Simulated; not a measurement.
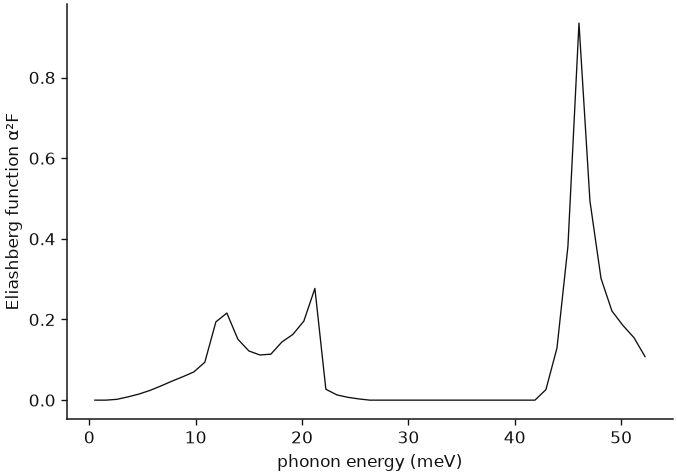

How it was computed, with an electronic-structure code: plane-wave density functional theory, PAW datasets, Methfessel-Paxton smearing 0.2 eV: Eliashberg function alpha2F from a displaced supercell, averaged over each step of the axis. Level: PBE, no spin polarisation.

- PAW set: soft_2
- wave cutoff: 420 eV
- k mesh: 12×12×12
- supercell: (2, 2, 2)
- fine mesh: 24×24×24

Cell as given: a = 2.830 Å, b = 2.830 Å, c = 2.830 Å, α = 90.00°, β = 90.00°, γ = 90.00°; 2 atoms.

Caption: Eliashberg function α²F against phonon energy for BePd, space group Pm-3m (No. 221).

The strongest peak lies near 46.0 meV, with others near 12.9 and 21.2 meV; the spectrum ends near 52.8 meV.

Keep in mind: not converged in the fine mesh; small supercell, couplings not converged in it.

The PBE phonon run behind this needed 37 s on 8 threads of AMD EPYC 7R43 (Zen 3), with a peak memory of 1.4 GiB. The host was shared, so the time is rough. The program was a development build.
